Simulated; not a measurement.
Single-point calculation of GaP

GaP (slab, 6 atoms in the cell), computed with DFT PBEsol, scalar-relativistic, plane waves, PAW, no spin polarisation.

The structure derives from an entry of the Crystallography Open Database. Figures and captions count atoms from 1; the log counts them from 0 in places.

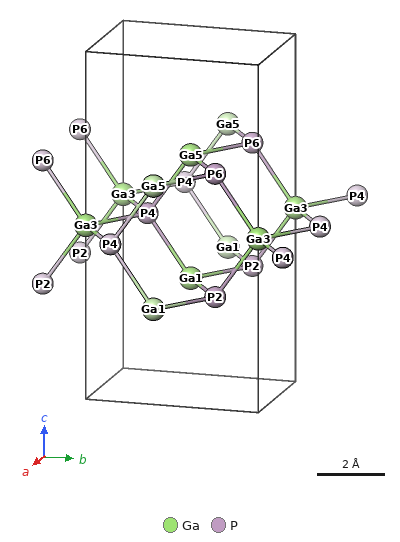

**Figure 1.** The input geometry (ball-and-stick view of the cell of the calculation, with the vacuum cut short, seen slightly off an axis; neighbours outside the cell are drawn fainter; atoms are numbered from 1 in the order of the input).

## Key numbers

- outcome: converged
- electrons treated: 54
- free energy: −13448.4081 eV
- vacuum level above the Fermi level, top face: 4.90 eV
- vacuum level above the Fermi level, bottom face: 4.90 eV
- Fermi energy: −1.186 eV
- gap on the k-point mesh: 0.03 eV
- work function (upper face): 4.90 eV
- largest force (length of the vector): 1.681 eV/Å
- hardware: 1 thread of Arm Neoverse V2, 128 GiB of memory available, shared host
- wall time: 25 s
- peak memory: 0.5 GiB

## Notes

The program warns: the exchange-correlation potential is rough where the density is thin.

## Input
```yaml
crystal:
  lattice:
    - [3.845565012, 0.0, 0.0]
    - [0.0, 5.438450195, 0.0]
    - [0.0, 0.0, 18.845565012]
  atoms:
    - { symbol: Ga, position: [0.5, 0.5, 0.397971618] }
    - { symbol: P, position: [0.0, 0.75, 0.397971618] }
    - { symbol: Ga, position: [0.0, 0.0, 0.5] }
    - { symbol: P, position: [0.5, 0.25, 0.5] }
    - { symbol: Ga, position: [0.5, 0.5, 0.602028382] }
    - { symbol: P, position: [0.0, 0.75, 0.602028382] }
basis:
  ecutwfc: 420
kpoints:
  mp_grid: { grid: [7, 5, 1] }
hamiltonian:
  xc: pbesol
scf:
  occupations: { method: gaussian, width: 0.05 }
output:
  forces: true
  stress: true
  eigenvalues: true
  write_density: true
  write_potential: true
  elf: true
  volumetric_format: npy
efield:
  axis: 3
  dipole_correction: true
```

Command:
```bash
dft run input.yaml --threads 1 --pin off --max-ram 2560MiB --backend cpu --events-out ev --progress --plain --runs-dir out
```

## Output
```
Engine: dft, aarch64-unknown-linux-gnu
Pseudopotentials: kind: paw
Pseudopotential: Ga, paw, valence charge 13, recommended cutoff 420 eV (normal), Ga.paw
Pseudopotential: P, paw, valence charge 5, recommended cutoff 420 eV (normal), P.paw
Functional definition: PBEsol
  exchange = pbesol_x
  correlation = pbesol_c
Crystal: 6 atoms, lattice volume = 394.135 Å³
Basis set: ecut = 420 eV, 7705 PW (Γ), exchange–correlation on 54×80×256 points (8 copies of the dense FFT grid, shifted against one another)
Bands: 33, of which v1, the nominal top of the filled ones, is band 27 counted from 1 (26 counted from 0)
Symmetry: 2 space group operations
k-points: 12 of 35 (time reversal used)
Non-local potential: Ga, projectors of the file, l = 0: 2, l = 1: 2, l = 2: 3, l = 3: 1
Non-local potential: P, projectors of the file, l = 0: 2, l = 1: 2, l = 2: 2
PAW form: soft (Blöchl's): semilocal exchange-correlation on the pseudo side does not see the compensation charge
PAW frozen core: Ga, regenerated for the run's functional, and the local potential with it (the file was generated under x = pbe(κ = 0.804, μ = 0.2195149727645171), c = pbe(β = 0.06672455060314922))
PAW frozen core: P, regenerated for the run's functional, and the local potential with it (the file was generated under x = pbe(κ = 0.804, μ = 0.2195149727645171), c = pbe(β = 0.06672455060314922))
PAW one-centre angular grid: Ga, 590 points (default); XC on 64 Gauss nodes
PAW one-centre angular grid: P, 110 points (default); XC on 64 Gauss nodes
Initial density: superposition of atomic densities (neutral atoms: chi_scale 0, normalization atom), corrected by the library's trained network
Initial wavefunctions: pseudopotential atomic-orbital guess
Functional: x = pbesol(κ = 0.804, μ = 0.12345679012345678), c = pbesol(β = 0.046)
SCF iter   1: F=—  HF=-13448.421104 eV  |F-HF|=—  |Δ(HF+E_count)|=         —  Δρ=2.51e-3  dr2=7.00e-2  ethr=1.77e-3  p=0.000 e·Å  D=2.50e-14 V/Å  ΔV_dip=-0.00 eV  dr2_dipole=3.76e-9  V_vac-E_F(+/−)=4.75/4.75 eV  ⟨swp⟩=10.9  Hψ=2395  notcnv=0
efield: sawtooth ramp at fractional position 0.9500 (placed from the atoms, in the widest stretch of the axis that holds none; the zero of the levels goes with the place), width 0.1000; the density the first Hamiltonian is built on has a dipole p = 0.000 e·Å; the dipole correction subtracts the counter field D = 2.50e-14 V/Å, which shifts the + side's vacuum level by -0.00 eV against the − side's; the planar-averaged density in the ramp window peaks in size at 8.8e-6 e/Å³
preconditioner: auto → LDOS  [insulator: Δε(μ)=0.067 eV  Ē_g=13.066 eV  σ=0.050 eV  W_gap=0.66  n_scr=42 (ndim 8)  ℏωp=13.7 eV  f_vac=0.607  D(μ)=4.42/eV (n_scr^D=18)  ε∞_Penn≈2.1  β→1.0]
SCF iter   2: F=—  HF=-13448.411525 eV  |F-HF|=—  |Δ(HF+E_count)|=   9.58e-3  Δρ=1.55e-3  dr2=1.59e-2  ethr=1.30e-4  p=-0.000 e·Å  D=-1.60e-5 V/Å  ΔV_dip=0.00 eV  dr2_dipole=1.43e-8  V_vac-E_F(+/−)=4.87/4.87 eV  ⟨swp⟩=3.9  Hψ=930  notcnv=0  defer=13
SCF iter   3: F=—  HF=-13448.408638 eV  |F-HF|=—  |Δ(HF+E_count)|=   2.89e-3  Δρ=4.48e-4  dr2=2.75e-3  ethr=2.94e-5  p=-0.000 e·Å  D=-7.74e-6 V/Å  ΔV_dip=0.00 eV  dr2_dipole=1.08e-9  V_vac-E_F(+/−)=4.85/4.85 eV  ⟨swp⟩=2.0  Hψ=585  notcnv=0  defer=13
SCF iter   4: F=—  HF=-13448.408260 eV  |F-HF|=—  |Δ(HF+E_count)|=   3.78e-4  Δρ=1.75e-4  dr2=2.84e-4  ethr=5.09e-6  p=-0.000 e·Å  D=-3.30e-6 V/Å  ΔV_dip=0.00 eV  dr2_dipole=2.59e-10  V_vac-E_F(+/−)=4.88/4.88 eV  ⟨swp⟩=2.0  Hψ=489  notcnv=0  defer=13
SCF iter   5: F=—  HF=-13448.408245 eV  |F-HF|=—  |Δ(HF+E_count)|=   1.54e-5  Δρ=7.94e-5  dr2=6.22e-5  ethr=5.27e-7  p=-0.000 e·Å  D=-1.11e-6 V/Å  ΔV_dip=0.00 eV  dr2_dipole=7.88e-12  V_vac-E_F(+/−)=4.89/4.89 eV  ⟨swp⟩=2.9  Hψ=789  notcnv=0  defer=13
SCF iter   6: F=—  HF=-13448.408127 eV  |F-HF|=—  |Δ(HF+E_count)|=   1.18e-4  Δρ=3.40e-5  dr2=5.27e-6  ethr=1.15e-7  p=0.000 e·Å  D=2.17e-7 V/Å  ΔV_dip=-0.00 eV  dr2_dipole=4.05e-10  V_vac-E_F(+/−)=4.90/4.90 eV  ⟨swp⟩=2.0  Hψ=603  notcnv=0  defer=13
SCF iter   7: F=—  HF=-13448.408127 eV  |F-HF|=—  |Δ(HF+E_count)|=   6.82e-9  Δρ=1.35e-5  dr2=8.52e-7  ethr=9.76e-9  p=0.000 e·Å  D=4.61e-7 V/Å  ΔV_dip=-0.00 eV  dr2_dipole=1.08e-12  V_vac-E_F(+/−)=4.90/4.90 eV  ⟨swp⟩=2.0  Hψ=704  notcnv=0  defer=13
SCF iter   8: F=—  HF=-13448.408127 eV  |F-HF|=—  |Δ(HF+E_count)|=   1.87e-7  Δρ=4.05e-6  dr2=1.14e-7  ethr=1.58e-9  p=0.000 e·Å  D=3.75e-7 V/Å  ΔV_dip=-0.00 eV  dr2_dipole=5.69e-11  V_vac-E_F(+/−)=4.90/4.90 eV  ⟨swp⟩=2.0  Hψ=675  notcnv=0  defer=13
SCF iter   9: F=-13448.408127 eV  HF=-13448.408127 eV  |F-HF|=2.96e-8  |Δ(HF+E_count)|=   1.50e-7  Δρ=1.45e-6  dr2=1.32e-8  ethr=1.85e-10  p=0.000 e·Å  D=2.77e-7 V/Å  ΔV_dip=-0.00 eV  dr2_dipole=7.37e-12  V_vac-E_F(+/−)=4.90/4.90 eV  ⟨swp⟩=17.9  Hψ=3432  notcnv=0
SCF 1 converged in 9 iterations: F = -13448.408127 eV  dr2 = 1.32e-8
  greatest PAW one-centre occupation: 0.995 electrons in one spin orbital (limit 2), on the Ga atom at site 0 (counted from 0), in its partial waves of l = 2
```

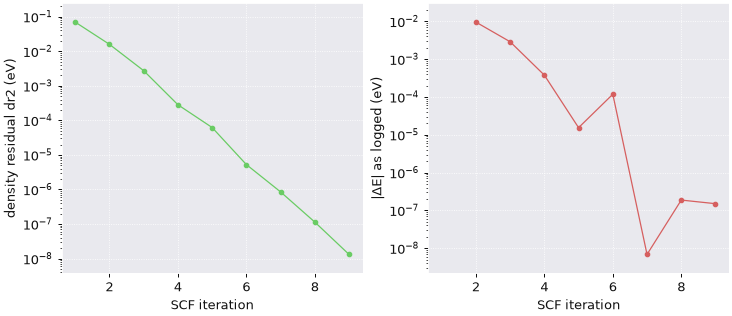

**Figure 2.** Convergence of the self-consistent field: density residual dr2 and size of the energy change against the SCF iteration. The residual falls at every step.

```
WARN: The input density's exchange-correlation potential varies sharply where the density is thin. Do not read a vacuum level from v_tot or v_xc, or from such a field of the output density. On a cell that repeats whose density bears no net charge and no dipole along the vacuum's axis use v_es (v_loc + v_h of the components); under efield.dipole_correction with no amplitude use v_es + v_field, which holds any external_charges[].barrier, or the levels of the report's work_function block, which leave it out; under a non-zero efield.amplitude the vacuum is tilted and has no level; on a cell that repeats and bears such a dipole with no correction it is tilted too, and efield.dipole_correction with no amplitude gives each side of its ramp a level where efield: is served; in a cell that repeats whose density bears a net charge (total_charge, or a fill off its count) it is curved and has none; of a slab under crystal.periodic whose density bears no net charge use v_es, which has a level on each side, short of where the two are joined; of another it falls or rises all the way out and has none; of a slab beside external_charges read slab_vacuum_level instead, which it has where they leave it neutral. The grid or the basis barely resolves most such structure, and the values can differ between equally converged runs; as a rule a tighter scf.convergence.dr2_threshold does not remove it. Where the density itself ripples (under the LDA too) a higher basis.ecutwfc lessens it. The files hold the spikes' plane waves up to the density's cutoff. Files: v_tot and the like, and their columns of v_z.tsv (output.write_potential); v_xc and the like, and their columns of v_comp_z.tsv (output.write_potential_components); where files of the output density stand in their place, no point of their own thin density is over the threshold below, and this is of outcome.potential() and, of a run that writes arrays (npy), the arrays of these names. Measured: with its Gaussian average of σ = 0.25 Å subtracted twice, the exchange-correlation potential is over 0.1 eV at 4 of the grid points where the equally averaged density (valence and model cores) is under 1e-3 e/Å³, and 0.107 eV at the most among them, at an averaged density of 2.6e-7 e/Å³. See output.write_potential in the manual, Limitations
SCF converged after 9 iterations
Free energy (F): -13448.408127 eV
Harris-Foulkes:  -13448.408127 eV  (|F-HF|=2.96e-8)
Internal energy: -13448.398610 eV  (E = F + TS)
E sigma→0 (E₀):  -13448.403369 eV
Entropy (-TS):   -0.009517 eV (-1.586 meV/atom)
Fermi energy:    -1.186310 eV
Dipole field:    D = -0.000002 V/Å  (p = -0.000005 e·Å, saw-weighted, corrected)
Work function:   Φ+ = 4.8975 eV   Φ− = 4.8974 eV
Levels:          The Fermi level and band energies are counted from a zero that moves with the ramp; work functions are not
--- Per-component energies (eV) ---
  E_band       = -624.107213
  E_kinetic    = 551.326643
  E_local      = -26365.385887  (includes V_loc(G=0)·N_el)
  E_nonlocal   = 1378.378161
  E_hartree    = 12707.118340
  E_xc         = -384.408639
  E_vxc        = -350.602581  (∫ρ·V_xc dr)
  E_paw        = -7508.175168  (= ΣΔE_a)
  E_vpaw       = -1252.051612  (= ΣTr[D̂ρ^β])
  E_aug_tail   = -0.000321  (compensation charges beyond the density's cutoff)
  E_efield     = 0.000000  (sawtooth field / dipole correction)
  E_vefield    = 0.000000  (∫n·V_field dr)
  E_ewald      = 6170.021040
  E_core_change = 2.727222  (= ΣΔE_core)
  E_smearing   = -0.009517  (= −TS)
  E_closure    = -0.000000  (closes the sum)
  Σ components = -13448.408127   (vs F -13448.408127, Δ=0.00e0)
--- Forces (eV/Å), atoms counted from 1 ---
  atom   1  Ga     0.00000000     1.37589660     0.96571474
  atom   2  P      0.00000000    -0.60295496    -1.37402633
  atom   3  Ga     0.00000000    -0.65375424     0.00000151
  atom   4  P      0.00000000    -0.89211625    -0.00000168
  atom   5  Ga     0.00000000     1.37589947    -0.96571606
  atom   6  P      0.00000000    -0.60295246     1.37402670
  max |Σ_I F_I| component: 1.82e-5 eV/Å
--- Stress (GPa, compression-positive) ---
       -1.053575       0.000000       0.000000
        0.000000      -1.454928       0.000002
        0.000000       0.000002       0.638404
  P = ⅓ Tr σ = -0.6234 GPa (-6.234 kbar)
--- Band table (eV; the first three rows and the last of 12) ---
  k-point 0: bands = ["-16.1637", "-16.1165", "-16.1073", "-16.0989", "-16.0544", "-16.0513", "-16.0148", "-15.9997", "-15.9624", "-15.9545", "-15.9526", "-15.9259", "-15.8843", "-15.8406", "-15.8313", "-13.2346", "-11.4562", "-10.6869", "-7.7377", "-5.9877", "-4.4159", "-4.1160", "-3.5420", "-2.2867", "-2.1658", "-1.9000", "-1.4523", "-0.8697", "0.8418", "0.8528", "1.9554", "2.0613", "2.6332"]
  k-point 1: bands = ["-16.1633", "-16.1171", "-16.1086", "-16.0972", "-16.0541", "-16.0516", "-16.0125", "-15.9982", "-15.9625", "-15.9596", "-15.9528", "-15.9286", "-15.8849", "-15.8401", "-15.8308", "-13.0831", "-11.4101", "-11.0923", "-7.3125", "-6.4911", "-4.2500", "-3.8067", "-3.4044", "-2.5900", "-2.1422", "-1.7230", "-1.7042", "-0.4130", "0.4132", "1.0447", "1.6081", "2.0076", "2.7168"]
  k-point 2: bands = ["-16.1627", "-16.1178", "-16.1102", "-16.0950", "-16.0536", "-16.0522", "-16.0078", "-15.9955", "-15.9685", "-15.9625", "-15.9532", "-15.9333", "-15.8860", "-15.8392", "-15.8300", "-12.6764", "-11.8144", "-11.3302", "-7.0225", "-6.5651", "-4.8637", "-3.0675", "-3.0428", "-2.2763", "-2.2588", "-2.1028", "-1.3738", "-0.7694", "-0.0559", "1.5234", "1.6577", "1.8732", "2.8222"]
  k-point 11: bands = ["-16.1604", "-16.1092", "-16.1083", "-16.0979", "-16.0898", "-16.0712", "-15.9899", "-15.9813", "-15.9730", "-15.9502", "-15.9221", "-15.9205", "-15.9111", "-15.8542", "-15.8128", "-11.6313", "-10.9550", "-10.2666", "-7.7019", "-7.4257", "-7.3139", "-4.4672", "-4.1108", "-3.7617", "-3.2557", "-2.3127", "-1.2037", "-1.1782", "0.2429", "1.8933", "2.7830", "2.9376", "3.5533"]
```

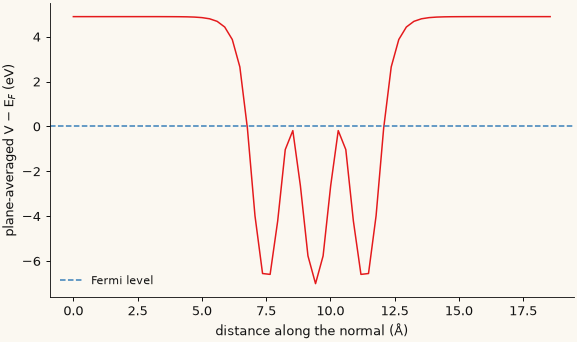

**Figure 3.** Plane average of the electrostatic potential energy of an electron across the cell, from the Fermi level. The vacuum level lies 4.90 eV above the Fermi level.

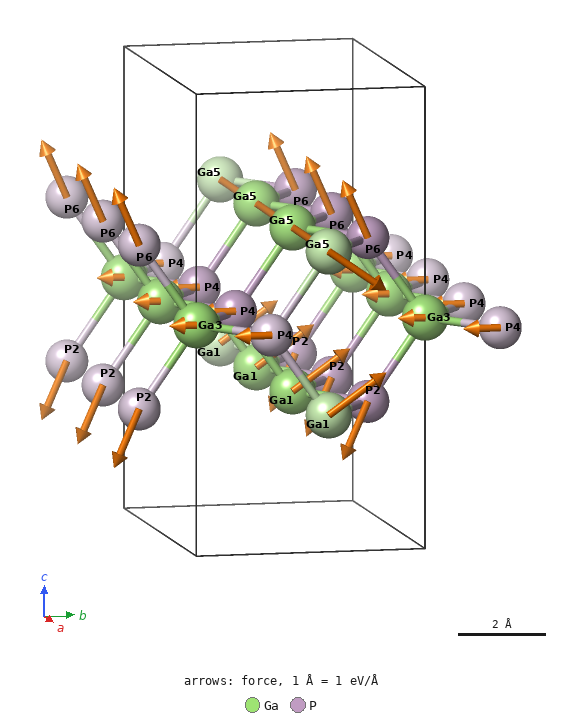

**Figure 4.** Forces on the atoms as orange arrows (ball-and-stick view of the 2 × 1 repeat of the cell, with the vacuum cut short, seen slightly off an axis; neighbours outside the cell are drawn fainter; atoms are numbered from 1 in the order of the input). The largest act on Ga1, Ga5 (1.68 eV/Å); P2, P6 (1.50 eV/Å); P4 (0.89 eV/Å); Ga3 (0.65 eV/Å). The geometry is not a stationary point of this energy.

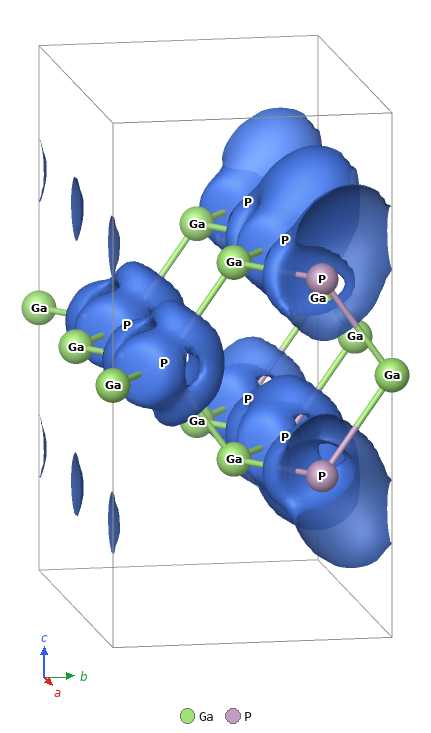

**Figure 5.** Isosurface of the electron localisation function at 0.75 (blue), seen slightly off an axis. Core shells and regions of very low density are left out. Sticks mark near contacts. Counts are for one cell; the picture repeats the cell along the surface. Along the contacts the grid gives the following. Ga–P (2.35 Å): the ELF is about 0.75 at the midpoint. The fields are those of the smooth PAW valence density.

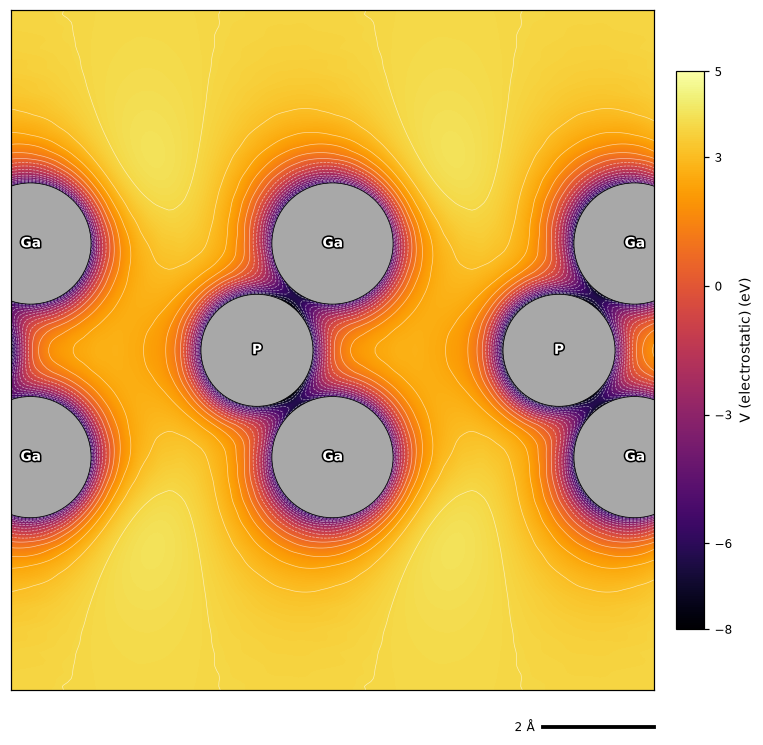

**Figure 6.** Electrostatic potential (local pseudopotential plus Hartree) felt by an electron on the (100) plane of the calculation cell, a cut from vacuum to vacuum. Grey discs, where drawn, cover atomic cores.
